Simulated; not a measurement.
Run report: NbRh₃, geometry relaxation (part 1 of 2)

- system: NbRh₃ (Pm-3m, 4 atoms in the cell)
- method: DFT PBEsol, scalar-relativistic, plane waves, PAW, no spin polarisation

The structure was made by swapping elements on the sites of another compound; it need not be a known phase. It belongs to a series of runs on one base structure; here: Ta -> Nb on all its sites, cell and atoms relaxed. Figures and captions count atoms from 1; the log counts them from 0 in places.

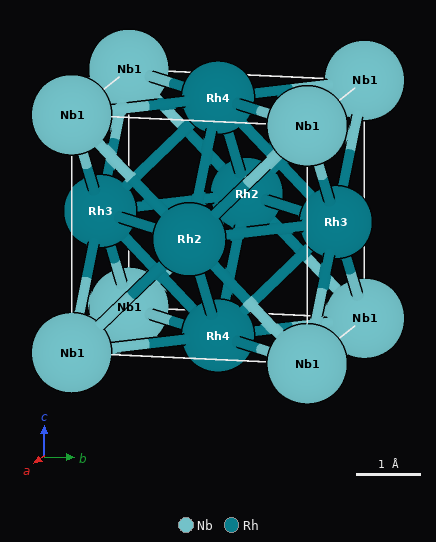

The starting structure (ball-and-stick view of the cell of the calculation, seen slightly off an axis; atoms are numbered from 1 in the order of the input). An atom can appear more than once, as a periodic image.

### Results in brief

```json
{"quantity": "outcome", "value": "converged"}
{"quantity": "space group (tolerance 0.01 Å)", "value": "Pm-3m (221)"}
{"quantity": "electrons treated", "value": "64"}
{"quantity": "free energy", "value": "−23513.8875 eV"}
{"quantity": "Fermi energy", "value": "21.993 eV"}
{"quantity": "gap on the k-point mesh", "value": "none (metallic)"}
{"quantity": "pressure", "value": "−0.01 GPa"}
{"quantity": "final volume", "value": "56.86 Å³"}
{"quantity": "largest force (length of the vector) at the end", "value": "under 0.001 eV/Å"}
{"quantity": "final cell", "value": "a = 3.845 Å, b = 3.845 Å, c = 3.845 Å, α = 90.00°, β = 90.00°, γ = 90.00°"}
{"quantity": "hardware", "value": "1 thread of Arm Neoverse V1, 24 GiB of memory available, shared host"}
{"quantity": "wall time", "value": "58 s"}
{"quantity": "peak memory", "value": "0.43 GiB"}
```

### Input
```yaml
crystal:
  lattice:
    - [3.8193726999, 0.0, 0.0]
    - [0.0, 3.8193726999, 0.0]
    - [0.0, 0.0, 3.8193726999]
  atoms:
    - { symbol: Nb, position: [0.0, 0.0, 0.0] }
    - { symbol: Rh, position: [0.0, 0.5, 0.5] }
    - { symbol: Rh, position: [0.5, 0.0, 0.5] }
    - { symbol: Rh, position: [0.5, 0.5, 0.0] }
basis:
  ecutwfc: 420
kpoints:
  mp_grid: { grid: [12, 12, 12] }
hamiltonian:
  xc: pbesol
scf:
  occupations: { method: gaussian, width: 0.1 }
output:
  forces: true
  stress: true
  eigenvalues: true
  write_density: true
  write_potential: true
  elf: true
  volumetric_format: npy
relax:
  adjacent_minimum: "off"
  f_tol: 0.01
  max_steps: 60
  cell: { stress_tol: 0.1 }
```

Run as:
```bash
dft run input.yaml --threads 1 --pin off --max-ram 2560MiB --backend cpu --events-out ev --progress --plain --runs-dir out
```

### Log
```
Engine: dft, aarch64-unknown-linux-gnu
Pseudopotentials: kind: paw
Pseudopotential: Nb, paw, valence charge 13, recommended cutoff 420 eV (normal), Nb.paw
Pseudopotential: Rh, paw, valence charge 17, recommended cutoff 420 eV (normal), Rh.paw
Functional definition: PBEsol
  exchange = pbesol_x
  correlation = pbesol_c
Crystal: 4 atoms, lattice volume = 55.716 Å³
Basis set: ecut = 420 eV, 1045 PW (Γ), exchange–correlation on 54×54×54 points (8 copies of the dense FFT grid, shifted against one another)
Bands: 39, of which v1, the nominal top of the filled ones, is band 32 counted from 1 (31 counted from 0)
Symmetry: 48 space group operations
Space group: Pm-3m (ITA 221), of the structure as read, at distance tolerance 3.8e-5 Å
k-points: 84 of 1728
Non-local potential: Nb, projectors of the file, l = 0: 3, l = 1: 2, l = 2: 2, l = 3: 1
Non-local potential: Rh, projectors of the file, l = 0: 3, l = 1: 2, l = 2: 2, l = 3: 1
PAW form: soft (Blöchl's): semilocal exchange-correlation on the pseudo side does not see the compensation charge
PAW frozen core: Nb, regenerated for the run's functional, and the local potential with it (the file was generated under x = pbe(κ = 0.804, μ = 0.2195149727645171), c = pbe(β = 0.06672455060314922))
PAW frozen core: Rh, regenerated for the run's functional, and the local potential with it (the file was generated under x = pbe(κ = 0.804, μ = 0.2195149727645171), c = pbe(β = 0.06672455060314922))
PAW one-centre angular grid: Nb, 590 points (default); XC on 64 Gauss nodes
PAW one-centre angular grid: Rh, 590 points (default); XC on 64 Gauss nodes
Initial density: superposition of atomic densities (neutral atoms: chi_scale 0, normalization atom), corrected by the library's trained network
Initial wavefunctions: pseudopotential atomic-orbital guess
Functional: x = pbesol(κ = 0.804, μ = 0.12345679012345678), c = pbesol(β = 0.046)
SCF iter   1: F=—  HF=-23513.875843 eV  |F-HF|=—  |Δ(HF+E_count)|=         —  Δρ=9.68e-3  dr2=5.17e-2  ethr=1.77e-3  ⟨swp⟩=5.5  Hψ=11119  notcnv=0
preconditioner: auto → Kerker (q_TF=auto, 2.792 Å⁻¹)  [metal: Δε(μ)=0.035 eV  Ē_g=5.722 eV  σ=0.100 eV  W_gap=0.19  n_scr=18 (ndim 8)  ℏωp=28.1 eV  f_vac=0.000  D(μ)=1.97/eV (n_scr^D=18)]
SCF iter   2: F=—  HF=-23513.868714 eV  |F-HF|=—  |Δ(HF+E_count)|=   7.13e-3  Δρ=4.06e-3  dr2=8.80e-3  ethr=8.07e-5  ⟨swp⟩=1.9  Hψ=4863  notcnv=0
SCF iter   3: F=—  HF=-23513.866550 eV  |F-HF|=—  |Δ(HF+E_count)|=   2.16e-3  Δρ=7.26e-4  dr2=1.09e-4  ethr=1.38e-5  ⟨swp⟩=2.0  Hψ=4383  notcnv=0
SCF iter   4: F=—  HF=-23513.866549 eV  |F-HF|=—  |Δ(HF+E_count)|=   1.38e-6  Δρ=1.13e-4  dr2=6.64e-6  ethr=1.70e-7  ⟨swp⟩=2.7  Hψ=5886  notcnv=0
SCF iter   5: F=—  HF=-23513.866532 eV  |F-HF|=—  |Δ(HF+E_count)|=   1.63e-5  Δρ=2.84e-5  dr2=3.30e-7  ethr=1.04e-8  ⟨swp⟩=2.4  Hψ=5347  notcnv=0
SCF iter   6: F=-23513.866532 eV  HF=-23513.866532 eV  |F-HF|=2.50e-9  |Δ(HF+E_count)|=   2.66e-8  Δρ=5.14e-6  dr2=1.16e-8  ethr=1.56e-10  ⟨swp⟩=10.2  Hψ=19521  notcnv=0
SCF 1 converged in 6 iterations: F = -23513.866532 eV  dr2 = 1.16e-8
  greatest PAW one-centre occupation: 1.000 electrons in one spin orbital (limit 2), on the Rh atom at site 3 (counted from 0), in its partial waves of l = 0
relax step   1: F+E_penalty+E_count = -23513.86653224 eV  Δ(F+E_penalty+E_count) = +0.000e0 eV  max|allowed force component| = 5.285e-29 eV/Å  Δτ_max = 0.0000 Å  P = +6.014 GPa  Ω = 55.716 Å³  (6 SCF iters, dr2 threshold 1.00e-7 eV, accepted)
Crystal: 4 atoms, lattice volume = 58.216 Å³
Basis set: ecut = 420 eV, 1141 PW (Γ), exchange–correlation on 54×54×54 points (8 copies of the dense FFT grid, shifted against one another)
Initial density: handed on by an earlier stage of this run
Initial wavefunctions: those handed on with the density
iter 1 solved again at ethr=1.55e-4 eV; its pass at ethr=3.10e-3 eV (dr2=9.95e-2 eV) is discarded
SCF iter   1: F=—  HF=-23513.870643 eV  |F-HF|=—  |Δ(HF+E_count)|=         —  Δρ=9.68e-3  dr2=1.00e-1  ethr=1.55e-4  ⟨swp⟩=1.0  Hψ=13745  notcnv=0
preconditioner: auto → Kerker (q_TF=auto, 2.772 Å⁻¹)  [metal: Δε(μ)=0.013 eV  Ē_g=5.438 eV  σ=0.100 eV  W_gap=0.08  n_scr=18 (ndim 8)  ℏωp=27.5 eV  f_vac=0.000  D(μ)=2.16/eV (n_scr^D=18)]
SCF iter   2: F=—  HF=-23513.861798 eV  |F-HF|=—  |Δ(HF+E_count)|=   8.84e-3  Δρ=4.71e-3  dr2=2.61e-2  ethr=1.55e-4  ⟨swp⟩=1.0  Hψ=3277  notcnv=0
SCF iter   3: F=—  HF=-23513.858908 eV  |F-HF|=—  |Δ(HF+E_count)|=   2.89e-3  Δρ=6.46e-4  dr2=3.58e-4  ethr=4.07e-5  ⟨swp⟩=1.2  Hψ=3332  notcnv=0
SCF iter   4: F=—  HF=-23513.858882 eV  |F-HF|=—  |Δ(HF+E_count)|=   2.64e-5  Δρ=1.13e-4  dr2=8.41e-6  ethr=5.59e-7  ⟨swp⟩=2.1  Hψ=4391  notcnv=0
SCF iter   5: F=—  HF=-23513.858881 eV  |F-HF|=—  |Δ(HF+E_count)|=   1.03e-6  Δρ=3.71e-5  dr2=1.39e-6  ethr=1.31e-8  ⟨swp⟩=2.1  Hψ=5836  notcnv=0
SCF iter   6: F=-23513.858880 eV  HF=-23513.858880 eV  |F-HF|=7.02e-8  |Δ(HF+E_count)|=   2.25e-7  Δρ=1.18e-5  dr2=9.26e-8  ethr=6.25e-10  ⟨swp⟩=8.8  Hψ=20206  notcnv=0
SCF 2 converged in 6 iterations: F = -23513.858880 eV  dr2 = 9.26e-8
relax step   2: F+E_penalty+E_count = -23513.85888029 eV  Δ(F+E_penalty+E_count) = +7.652e-3 eV  max|allowed force component| = 5.982e-30 eV/Å  Δτ_max = 0.0000 Å  P = -6.308 GPa  Ω = 58.216 Å³  energy of the carried Pulay correction = -1.301e-3 eV  (6 SCF iters, dr2 threshold 4.00e-7 eV, rejected (line search))
Crystal: 4 atoms, lattice volume = 56.909 Å³
iter 1 solved again at ethr=4.20e-5 eV; its pass at ethr=3.10e-3 eV (dr2=2.69e-2 eV) is discarded
SCF iter   1: F=—  HF=-23513.889844 eV  |F-HF|=—  |Δ(HF+E_count)|=         —  Δρ=4.92e-3  dr2=2.48e-2  ethr=4.20e-5  ⟨swp⟩=1.0  Hψ=13741  notcnv=0
preconditioner: auto → Kerker (q_TF=auto, 2.782 Å⁻¹)  [metal: Δε(μ)=0.030 eV  Ē_g=5.546 eV  σ=0.100 eV  W_gap=0.17  n_scr=18 (ndim 8)  ℏωp=27.8 eV  f_vac=0.000  D(μ)=2.08/eV (n_scr^D=18)]
SCF iter   2: F=—  HF=-23513.887619 eV  |F-HF|=—  |Δ(HF+E_count)|=   2.23e-3  Δρ=2.41e-3  dr2=6.48e-3  ethr=3.87e-5  ⟨swp⟩=1.0  Hψ=3277  notcnv=0
SCF iter   3: F=—  HF=-23513.886897 eV  |F-HF|=—  |Δ(HF+E_count)|=   7.22e-4  Δρ=3.43e-4  dr2=9.42e-5  ethr=1.01e-5  ⟨swp⟩=1.2  Hψ=3356  notcnv=0
SCF iter   4: F=—  HF=-23513.886877 eV  |F-HF|=—  |Δ(HF+E_count)|=   2.04e-5  Δρ=5.66e-5  dr2=2.19e-6  ethr=1.47e-7  ⟨swp⟩=2.0  Hψ=4482  notcnv=0
SCF iter   5: F=—  HF=-23513.886878 eV  |F-HF|=—  |Δ(HF+E_count)|=   1.83e-6  Δρ=1.66e-5  dr2=2.94e-7  ethr=3.42e-9  ⟨swp⟩=2.2  Hψ=5608  notcnv=0
SCF iter   6: F=—  HF=-23513.886878 eV  |F-HF|=—  |Δ(HF+E_count)|=   4.87e-8  Δρ=4.83e-6  dr2=1.38e-8  ethr=4.60e-10  ⟨swp⟩=2.3  Hψ=4270  notcnv=0
SCF iter   7: F=—  HF=-23513.886878 eV  |F-HF|=—  |Δ(HF+E_count)|=   2.68e-9  Δρ=8.64e-7  dr2=4.06e-10  ethr=2.15e-11  ⟨swp⟩=2.0  Hψ=4472  notcnv=0
SCF iter   8: F=-23513.886878 eV  HF=-23513.886878 eV  |F-HF|=5.82e-11  |Δ(HF+E_count)|=  9.46e-11  Δρ=3.16e-7  dr2=7.53e-11  ethr=1.00e-12  ⟨swp⟩=5.9  Hψ=13736  notcnv=0
the search or the solves at the SCF's close seem to have found levels that the self-consistency loop had missed (the run counts 1). By its estimate they hold under 1e-12 electrons; where the run keeps them, the occupations were computed again with them
SCF 3 converged in 8 iterations: F = -23513.886878 eV  dr2 = 7.53e-11
relax step   3: F+E_penalty+E_count = -23513.88687831 eV  Δ(F+E_penalty+E_count) = -2.035e-2 eV  max|allowed force component| = 8.612e-30 eV/Å  Δτ_max = 0.0000 Å  P = -0.254 GPa  Ω = 56.909 Å³  energy of the carried Pulay correction = -6.281e-4 eV  (8 SCF iters, accepted)
Crystal: 4 atoms, lattice volume = 56.859 Å³
iter 1 solved again at ethr=5.42e-8 eV; its pass at ethr=3.10e-3 eV (dr2=3.47e-5 eV) is discarded
SCF iter   1: F=—  HF=-23513.886962 eV  |F-HF|=—  |Δ(HF+E_count)|=         —  Δρ=1.87e-4  dr2=3.63e-5  ethr=5.42e-8  ⟨swp⟩=2.7  Hψ=12972  notcnv=0
preconditioner: auto → Kerker (q_TF=auto, 2.783 Å⁻¹)  [metal: Δε(μ)=0.026 eV  Ē_g=5.565 eV  σ=0.100 eV  W_gap=0.15  n_scr=18 (ndim 8)  ℏωp=27.9 eV  f_vac=0.000  D(μ)=2.09/eV (n_scr^D=18)]
SCF iter   2: F=—  HF=-23513.886946 eV  |F-HF|=—  |Δ(HF+E_count)|=   1.60e-5  Δρ=9.15e-5  dr2=9.49e-6  ethr=5.42e-8  ⟨swp⟩=1.0  Hψ=3278  notcnv=0
iter 3 did not close the SCF: its close was put off for the readings that it lacked (scf_convergence_deferred on its scf_iter line)
SCF iter   3: F=-23513.886945 eV  HF=-23513.886945 eV  |F-HF|=1.15e-7  |Δ(HF+E_count)|=   1.07e-6  Δρ=1.29e-5  dr2=1.47e-7  ethr=1.48e-8  ⟨swp⟩=1.2  Hψ=3335  notcnv=0
iter 4 did not close the SCF: its close was put off for the readings that it lacked (scf_convergence_deferred on its scf_iter line)
SCF iter   4: F=-23513.886945 eV  HF=-23513.886945 eV  |F-HF|=1.98e-9  |Δ(HF+E_count)|=   1.37e-8  Δρ=2.27e-6  dr2=3.56e-9  ethr=2.29e-10  ⟨swp⟩=2.1  Hψ=4391  notcnv=0
iter 5 did not close the SCF: its close was put off for the readings that it lacked (scf_convergence_deferred on its scf_iter line)
SCF iter   5: F=-23513.886945 eV  HF=-23513.886945 eV  |F-HF|=3.38e-10  |Δ(HF+E_count)|=  4.47e-10  Δρ=6.53e-7  dr2=4.34e-10  ethr=5.56e-12  ⟨swp⟩=2.2  Hψ=5637  notcnv=0
SCF iter   6: F=-23513.886945 eV  HF=-23513.886945 eV  |F-HF|=7.28e-12  |Δ(HF+E_count)|=  7.64e-11  Δρ=1.90e-7  dr2=2.21e-11  ethr=1.00e-12  ⟨swp⟩=4.6  Hψ=14126  notcnv=0
SCF 4 converged in 6 iterations: F = -23513.886945 eV  dr2 = 2.21e-11
  greatest PAW one-centre occupation: 1.000 electrons in one spin orbital (limit 2), on the Rh atom at site 1 (counted from 0), in its partial waves of l = 0
relax step   4: F+E_penalty+E_count = -23513.88694467 eV  Δ(F+E_penalty+E_count) = -6.637e-5 eV  max|allowed force component| = 5.916e-30 eV/Å  Δτ_max = 0.0000 Å  P = -0.010 GPa  Ω = 56.859 Å³  energy of the carried Pulay correction = -6.023e-4 eV  (6 SCF iters, dr2 threshold 1.61e-7 eV, accepted)
Initial wavefunctions: pseudopotential atomic-orbital guess (no wavefunctions were taken with the density)
iter 1 solved again at ethr=1.14e-7 eV; its pass at ethr=3.10e-3 eV (dr2=7.31e-5 eV) is discarded
SCF iter   1: F=—  HF=-23513.887512 eV  |F-HF|=—  |Δ(HF+E_count)|=         —  Δρ=4.11e-4  dr2=2.05e-6  ethr=1.14e-7  ⟨swp⟩=3.0  Hψ=18699  notcnv=0
preconditioner: auto → Kerker (q_TF=auto, 2.783 Å⁻¹)  [metal: Δε(μ)=0.026 eV  Ē_g=5.565 eV  σ=0.100 eV  W_gap=0.14  n_scr=18 (ndim 8)  ℏωp=27.9 eV  f_vac=0.000  D(μ)=2.09/eV (n_scr^D=18)]
SCF iter   2: F=—  HF=-23513.887524 eV  |F-HF|=—  |Δ(HF+E_count)|=   1.23e-5  Δρ=2.09e-4  dr2=5.27e-7  ethr=3.20e-9  ⟨swp⟩=1.2  Hψ=3299  notcnv=0
SCF iter   3: F=—  HF=-23513.887533 eV  |F-HF|=—  |Δ(HF+E_count)|=   8.71e-6  Δρ=1.20e-6  dr2=1.89e-10  ethr=8.23e-10  ⟨swp⟩=1.0  Hψ=3276  notcnv=0
iter 4 did not close the SCF: its close was put off for the readings that it lacked (scf_convergence_deferred on its scf_iter line)
SCF iter   4: F=-23513.887533 eV  HF=-23513.887533 eV  |F-HF|=3.64e-12  |Δ(HF+E_count)|=  3.64e-12  Δρ=3.07e-7  dr2=3.50e-11  ethr=1.00e-12  ⟨swp⟩=2.0  Hψ=5948  notcnv=0
iter 5 did not close the SCF: its close was put off for the readings that it lacked (scf_convergence_deferred on its scf_iter line)
SCF iter   5: F=-23513.887533 eV  HF=-23513.887533 eV  |F-HF|=0.00e0  |Δ(HF+E_count)|=  3.64e-12  Δρ=5.52e-8  dr2=1.41e-12  ethr=1.00e-12  ⟨swp⟩=1.0  Hψ=3276  notcnv=0
iter 6 did not close the SCF: its close was put off for the readings that it lacked (scf_convergence_deferred on its scf_iter line)
SCF iter   6: F=-23513.887533 eV  HF=-23513.887533 eV  |F-HF|=0.00e0  |Δ(HF+E_count)|=    0.00e0  Δρ=1.16e-8  dr2=2.30e-14  ethr=1.00e-12  ⟨swp⟩=1.0  Hψ=3276  notcnv=0
iter 7 did not close the SCF: its close was put off for the readings that it lacked (scf_convergence_deferred on its scf_iter line)
SCF iter   7: F=-23513.887533 eV  HF=-23513.887533 eV  |F-HF|=0.00e0  |Δ(HF+E_count)|=    0.00e0  Δρ=3.95e-9  dr2=6.84e-15  ethr=1.00e-12  ⟨swp⟩=1.0  Hψ=3276  notcnv=0
SCF iter   8: F=-23513.887533 eV  HF=-23513.887533 eV  |F-HF|=0.00e0  |Δ(HF+E_count)|=  7.28e-12  Δρ=8.78e-10  dr2=3.90e-16  ethr=1.00e-12  ⟨swp⟩=2.2  Hψ=9241  notcnv=0
SCF 5 converged in 8 iterations: F = -23513.887533 eV  dr2 = 3.90e-16
relax step   5: F+E_penalty+E_count = -23513.88753307 eV  Δ(F+E_penalty+E_count) = -5.884e-4 eV  max|allowed force component| = 1.509e-29 eV/Å  Δτ_max = 0.0000 Å  P = -0.007 GPa  Ω = 56.859 Å³  stress off target by 6.88e-3 GPa  SCF on the basis re-selected at this cell (its energy is not comparable with the rows above)  (8 SCF iters)
```
